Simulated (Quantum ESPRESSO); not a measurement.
# Run report: Bi2Te3, band-structure run (part 1 of 3)

Bi2Te3 (R-3m, 5 atoms in the cell), computed with Kohn-Sham DFT of a periodic cell, PBEsol, PseudoDojo 0.4.1 SR PBEsol standard, no spin polarisation (Quantum ESPRESSO 7.5).

The structure derives from an entry of the Crystallography Open Database.

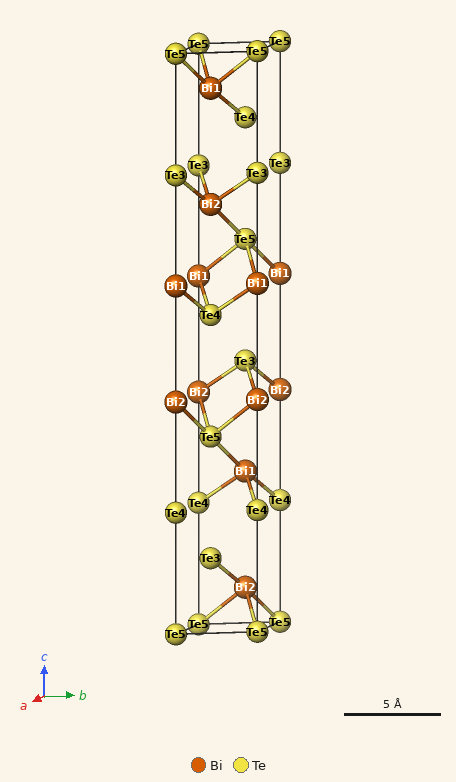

**Figure 1.** The input geometry (ball-and-stick view of the cell 3 times as large as that of the calculation, set on its symmetry axes, seen slightly off an axis; atoms are numbered from 1 in the order of the input).

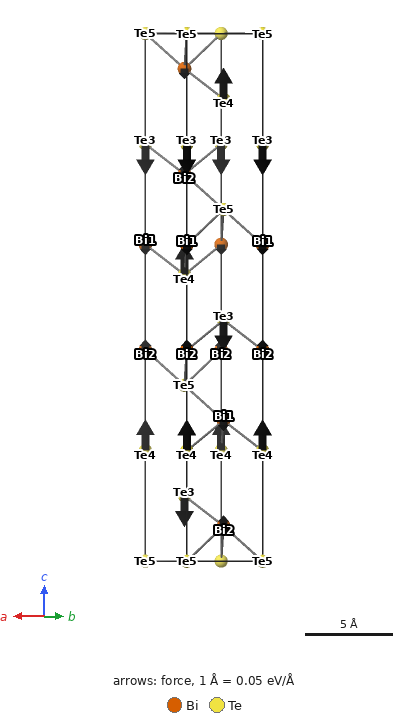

**Figure 2.** Forces on the atoms as black arrows (ball-and-stick view of the cell 3 times as large as that of the calculation, set on its symmetry axes, seen at an oblique angle; atoms are numbered from 1 in the order of the input). The largest act on Te3, Te4 (0.09 eV/Å); Bi1, Bi2 (0.03 eV/Å). The geometry is not a stationary point of this energy.

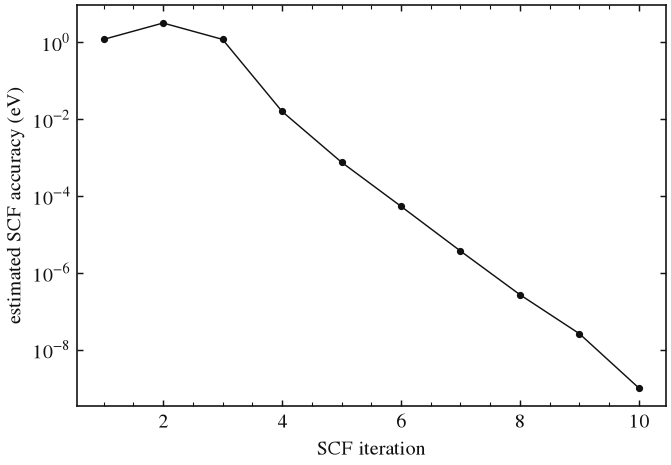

**Figure 3.** Convergence of the self-consistent field: estimated SCF accuracy against the iteration. The field takes 10 iterations in all.

These pictures come from the run below.

**Input file**
```
&CONTROL
  calculation = 'scf'
  prefix = 'pwscf'
  outdir = './tmp'
  pseudo_dir = './pseudo'
  tprnfor = .true.
  tstress = .true.
  disk_io = 'low'
/
&SYSTEM
  ibrav = 0
  celldm(1) = 8
  nat = 5
  ntyp = 2
  ecutwfc = 80
  nbnd = 51
  occupations = 'smearing'
  smearing = 'fd'
  degauss = 0.00367493
/
&ELECTRONS
  conv_thr = 1d-09
  electron_maxstep = 120
  mixing_beta = 0.5
/
ATOMIC_SPECIES
Bi   208.9804 Bi.upf
Te   127.6000 Te.upf
CELL_PARAMETERS alat
  0.5180211739130   0.2990796641969   2.4012907342875
 -0.5180211739130   0.2990796641969   2.4012907342875
  0.0000000000000  -0.5981593284173   2.4012907342875
ATOMIC_POSITIONS crystal
Bi     0.6000000000    0.6000000000    0.6000000000
Bi     0.4000000000    0.4000000000    0.4000000000
Te     0.7905000000    0.7905000000    0.7905000000
Te     0.2095000000    0.2095000000    0.2095000000
Te     0.0000000000    0.0000000000    0.0000000000
K_POINTS automatic
7 7 7 0 0 0
```

**File bands.in**
```
&CONTROL
  calculation = 'bands'
  prefix = 'pwscf'
  outdir = './tmp'
  pseudo_dir = './pseudo'
  disk_io = 'low'
  verbosity = 'high'
/
&SYSTEM
  ibrav = 0
  celldm(1) = 8
  nat = 5
  ntyp = 2
  ecutwfc = 80
  nbnd = 51
  occupations = 'smearing'
  smearing = 'fd'
  degauss = 0.00367493
/
&ELECTRONS
  conv_thr = 1d-08
  electron_maxstep = 120
  mixing_beta = 0.5
  diago_full_acc = .true.
  startingwfc = 'random'
/
ATOMIC_SPECIES
Bi   208.9804 Bi.upf
Te   127.6000 Te.upf
CELL_PARAMETERS alat
  0.5180211739130   0.2990796641969   2.4012907342875
 -0.5180211739130   0.2990796641969   2.4012907342875
  0.0000000000000  -0.5981593284173   2.4012907342875
ATOMIC_POSITIONS crystal
Bi     0.6000000000    0.6000000000    0.6000000000
Bi     0.4000000000    0.4000000000    0.4000000000
Te     0.7905000000    0.7905000000    0.7905000000
Te     0.2095000000    0.2095000000    0.2095000000
Te     0.0000000000    0.0000000000    0.0000000000
K_POINTS crystal
60
 0.0000000000  0.0000000000  0.0000000000 1
 0.0555555556  0.0000000000  0.0000000000 1
 0.1111111111  0.0000000000  0.0000000000 1
 0.1666666667  0.0000000000  0.0000000000 1
 0.2222222222  0.0000000000  0.0000000000 1
 0.2777777778  0.0000000000  0.0000000000 1
 0.3333333333  0.0000000000  0.0000000000 1
 0.3888888889  0.0000000000  0.0000000000 1
 0.4444444444  0.0000000000  0.0000000000 1
 0.5000000000  0.0000000000  0.0000000000 1
 0.5000000000  0.0354016785 -0.0354016785 1
 0.5000000000  0.0708033570 -0.0708033570 1
 0.5000000000  0.1062050355 -0.1062050355 1
 0.5000000000  0.1416067140 -0.1416067140 1
 0.5000000000  0.1770083925 -0.1770083925 1
 0.8229916075  0.5000000000  0.1770083925 1
 0.7906924468  0.5000000000  0.2093075532 1
 0.7583932860  0.5000000000  0.2416067140 1
 0.7260941253  0.5000000000  0.2739058747 1
 0.6937949645  0.5000000000  0.3062050355 1
 0.6614958038  0.5000000000  0.3385041962 1
 0.6291966430  0.5000000000  0.3708033570 1
 0.5968974823  0.5000000000  0.4031025177 1
 0.5645983215  0.5000000000  0.4354016785 1
 0.5322991608  0.5000000000  0.4677008392 1
 0.5000000000  0.5000000000  0.5000000000 1
 0.3333333333  0.3333333333  0.3333333333 1
 0.1666666667  0.1666666667  0.1666666667 1
 0.0000000000  0.0000000000  0.0000000000 1
 0.0307731087  0.0000000000 -0.0307731087 1
 0.0615462175  0.0000000000 -0.0615462175 1
 0.0923193262  0.0000000000 -0.0923193262 1
 0.1230924350  0.0000000000 -0.1230924350 1
 0.1538655437  0.0000000000 -0.1538655437 1
 0.1846386525  0.0000000000 -0.1846386525 1
 0.2154117612  0.0000000000 -0.2154117612 1
 0.2461848700  0.0000000000 -0.2461848700 1
 0.2769579787  0.0000000000 -0.2769579787 1
 0.3077310875  0.0000000000 -0.3077310875 1
 0.3385041962  0.0000000000 -0.3385041962 1
 0.6614958038  0.3385041962  0.0000000000 1
 0.6291966430  0.3708033570  0.0000000000 1
 0.5968974823  0.4031025177  0.0000000000 1
 0.5645983215  0.4354016785  0.0000000000 1
 0.5322991608  0.4677008392  0.0000000000 1
 0.5000000000  0.5000000000  0.0000000000 1
 0.6614958038  0.6614958038  0.1770083925 1
 0.6453462234  0.6453462234  0.2093075532 1
 0.6291966430  0.6291966430  0.2416067140 1
 0.6130470626  0.6130470626  0.2739058747 1
 0.5968974823  0.5968974823  0.3062050355 1
 0.5807479019  0.5807479019  0.3385041962 1
 0.5645983215  0.5645983215  0.3708033570 1
 0.5484487411  0.5484487411  0.4031025177 1
 0.5322991608  0.5322991608  0.4354016785 1
 0.5161495804  0.5161495804  0.4677008392 1
 0.5000000000  0.5000000000  0.5000000000 1
 0.5000000000  0.0000000000  0.0000000000 1
 0.6614958038  0.1692520981  0.1692520981 1
 0.8229916075  0.3385041962  0.3385041962 1
```

Launched with:
```bash
OMP_NUM_THREADS=1 mpirun -n 2 pw.x -nk 2 -in pw.in > pw.out
OMP_NUM_THREADS=1 mpirun -n 2 pw.x -nk 2 -in bands.in > bands.out
```

**Log**
```
This program is part of the open-source Quantum ESPRESSO suite
     for quantum simulation of materials; please cite
         "P. Giannozzi et al., J. Phys.:Condens. Matter 21 395502 (2009);
         "P. Giannozzi et al., J. Phys.:Condens. Matter 29 465901 (2017);
         "P. Giannozzi et al., J. Chem. Phys. 152 154105 (2020);
          URL
     in publications or presentations arising from this work. More details at

     Message from routine setup:
     using ibrav=0 with symmetry is DISCOURAGED, use correct ibrav instead

     K-points division:     npool     =       2
     Subspace diagonalization in iterative solution of the eigenvalue problem:
     a serial algorithm will be used

     G-vector sticks info
     --------------------
     sticks:   dense  smooth     PW     G-vecs:    dense   smooth      PW
     Sum        4089    4089   1195               110629   110629   17591

     Using Slab Decomposition

     bravais-lattice index     =            0
     lattice parameter (alat)  =       8.0000  a.u.
     unit-cell volume          =    1142.8793 (a.u.)^3
     number of atoms/cell      =            5
     number of atomic types    =            2
     number of electrons       =        78.00
     number of Kohn-Sham states=           51
     kinetic-energy cutoff     =      80.0000  Ry
     charge density cutoff     =     320.0000  Ry
     scf convergence threshold =      1.0E-09
     mixing beta               =       0.5000
     number of iterations used =            8  plain     mixing
     Exchange-correlation= PBESOL
                           (   1   4  10   8   0   0   0)

     celldm(1)=   8.000000  celldm(2)=   0.000000  celldm(3)=   0.000000
     celldm(4)=   0.000000  celldm(5)=   0.000000  celldm(6)=   0.000000

     crystal axes: (cart. coord. in units of alat)
               a(1) = (   0.518021   0.299080   2.401291 )
               a(2) = (  -0.518021   0.299080   2.401291 )
               a(3) = (   0.000000  -0.598159   2.401291 )

     reciprocal axes: (cart. coord. in units 2 pi/alat)
               b(1) = (  0.965212  0.557265  0.138814 )
               b(2) = ( -0.965212  0.557265  0.138814 )
               b(3) = ( -0.000000 -1.114530  0.138814 )

     PseudoPot. # 1 for Bi read from file:
     Bi.upf
     Pseudo is Norm-conserving + core correction, Zval = 15.0
     Generated using ONCVPSP code by D. R. Hamann
     Using radial grid of 1472 points,  6 beta functions with:
                l(1) =   0
                l(2) =   0
                l(3) =   1
                l(4) =   1
                l(5) =   2
                l(6) =   2

     PseudoPot. # 2 for Te read from file:
     Te.upf
     Pseudo is Norm-conserving + core correction, Zval = 16.0
     Generated using ONCVPSP code by D. R. Hamann
     Using radial grid of 1294 points,  6 beta functions with:
                l(1) =   0
                l(2) =   0
                l(3) =   1
                l(4) =   1
                l(5) =   2
                l(6) =   2

     atomic species   valence    mass     pseudopotential
     Bi               15.00   208.98040     Bi( 1.00)
     Te               16.00   127.60000     Te( 1.00)

     12 Sym. Ops., with inversion, found

   Cartesian axes

     site n.     atom                  positions (alat units)
         1        Bi     tau(   1) = (  -0.0000000  -0.0000000   4.3223233  )
         2        Bi     tau(   2) = (   0.0000000  -0.0000000   2.8815489  )
         3        Te     tau(   3) = (   0.0000000  -0.0000000   5.6946610  )
         4        Te     tau(   4) = (  -0.0000000  -0.0000000   1.5092112  )
         5        Te     tau(   5) = (   0.0000000   0.0000000   0.0000000  )

     number of k points=    44  Fermi-Dirac smearing, width (Ry)=  0.0037
                       cart. coord. in units 2pi/alat
        k(    1) = (   0.0000000   0.0000000   0.0000000), wk =   0.0058309
        k(    2) = (  -0.0000000  -0.1592186   0.0198306), wk =   0.0349854
        k(    3) = (  -0.0000000  -0.3184372   0.0396612), wk =   0.0349854
        k(    4) = (  -0.0000000  -0.4776558   0.0594918), wk =   0.0349854
        k(    5) = (  -0.1378874  -0.0796093   0.0396612), wk =   0.0349854
        k(    6) = (  -0.1378874  -0.2388279   0.0594918), wk =   0.0699708
        k(    7) = (  -0.1378874  -0.3980465   0.0793224), wk =   0.0699708
        k(    8) = (  -0.1378874   0.5572651  -0.0396612), wk =   0.0699708
        k(    9) = (  -0.1378874   0.3980465  -0.0198306), wk =   0.0699708
        k(   10) = (  -0.1378874   0.2388279   0.0000000), wk =   0.0349854
        k(   11) = (  -0.2757747  -0.1592186   0.0793224), wk =   0.0349854
        k(   12) = (  -0.2757747  -0.3184372   0.0991530), wk =   0.0699708
        k(   13) = (  -0.2757747   0.6368744  -0.0198306), wk =   0.0699708
        k(   14) = (  -0.2757747   0.4776558   0.0000000), wk =   0.0349854
        k(   15) = (  -0.4136621  -0.2388279   0.1189836), wk =   0.0349854
        k(   16) = (  -0.4136621   0.7164837   0.0000000), wk =   0.0349854
        k(   17) = (  -0.0000000   0.0000000   0.0594918), wk =   0.0116618
        k(   18) = (  -0.0000000  -0.1592186   0.0793224), wk =   0.0349854
        k(   19) = (  -0.0000000  -0.3184372   0.0991530), wk =   0.0349854
        k(   20) = (  -0.0000000   0.6368744  -0.0198306), wk =   0.0349854
        k(   21) = (  -0.0000000   0.4776558   0.0000000), wk =   0.0349854
        k(   22) = (  -0.0000000   0.3184372   0.0198306), wk =   0.0349854
        k(   23) = (  -0.1378874  -0.0796093   0.0991530), wk =   0.0349854
        k(   24) = (  -0.1378874  -0.2388279   0.1189836), wk =   0.0699708
        k(   25) = (  -0.1378874   0.7164837   0.0000000), wk =   0.0699708
        k(   26) = (  -0.1378874   0.5572651   0.0198306), wk =   0.0699708
        k(   27) = (  -0.1378874   0.3980465   0.0396612), wk =   0.0699708
        k(   28) = (  -0.2757747  -0.1592186   0.1388142), wk =   0.0349854
        k(   29) = (  -0.2757747   0.7960930   0.0198306), wk =   0.0699708
        k(   30) = (  -0.2757747   0.6368744   0.0396612), wk =   0.0699708
        k(   31) = (  -0.2757747   0.4776558   0.0594918), wk =   0.0699708
        k(   32) = (   0.5515494   0.3184372  -0.0991530), wk =   0.0349854
        k(   33) = (   0.5515494   0.1592186  -0.0793224), wk =   0.0699708
        k(   34) = (   0.4136621   0.2388279  -0.0594918), wk =   0.0349854
        k(   35) = (  -0.0000000   0.0000000   0.1189836), wk =   0.0116618
        k(   36) = (  -0.0000000  -0.1592186   0.1388142), wk =   0.0349854
        k(   37) = (  -0.0000000   0.7960930   0.0198306), wk =   0.0349854
        k(   38) = (  -0.0000000   0.6368744   0.0396612), wk =   0.0349854
        k(   39) = (  -0.1378874  -0.0796093   0.1586448), wk =   0.0349854
        k(   40) = (  -0.1378874   0.8757023   0.0396612), wk =   0.0699708
        k(   41) = (  -0.1378874   0.7164837   0.0594918), wk =   0.0699708
        k(   42) = (   0.6894368   0.3980465  -0.0793224), wk =   0.0349854
        k(   43) = (  -0.0000000   0.0000000   0.1784754), wk =   0.0116618
        k(   44) = (  -0.0000000   0.9553116   0.0594918), wk =   0.0349854

     Dense  grid:   110629 G-vectors     FFT dimensions: ( 120, 120, 120)

     Initial potential from superposition of free atoms

     starting charge      77.9979, renormalised to      78.0000
     Starting wfcs are   45 randomized atomic wfcs +    6 random wfcs

     Self-consistent Calculation

     iteration #  1     ecut=    80.00 Ry     beta= 0.50
     Davidson diagonalization with overlap
     ethr =  1.00E-02,  avg # of iterations =  6.2

     Threshold (ethr) on eigenvalues was too large:
     Diagonalizing with lowered threshold

     Davidson diagonalization with overlap
     ethr =  1.19E-04,  avg # of iterations =  7.7

     total energy              =    -955.84057287 Ry
     estimated scf accuracy    <       0.09034773 Ry

     iteration #  2     ecut=    80.00 Ry     beta= 0.50
     Davidson diagonalization with overlap
     ethr =  1.16E-04,  avg # of iterations =  3.7

     total energy              =    -955.82603802 Ry
     estimated scf accuracy    <       0.23418412 Ry

     iteration #  3     ecut=    80.00 Ry     beta= 0.50
     Davidson diagonalization with overlap
     ethr =  1.16E-04,  avg # of iterations =  3.5

     total energy              =    -955.86186898 Ry
     estimated scf accuracy    <       0.08737352 Ry

     iteration #  4     ecut=    80.00 Ry     beta= 0.50
     Davidson diagonalization with overlap
     ethr =  1.12E-04,  avg # of iterations =  1.2
```

Timing: the PBEsol band structure behind this (5 atoms in its input) took 34 min of wall time on 2 MPI ranks of Intel Xeon 6975P-C (Granite Rapids). The host was shared with other jobs, which can slow a run.
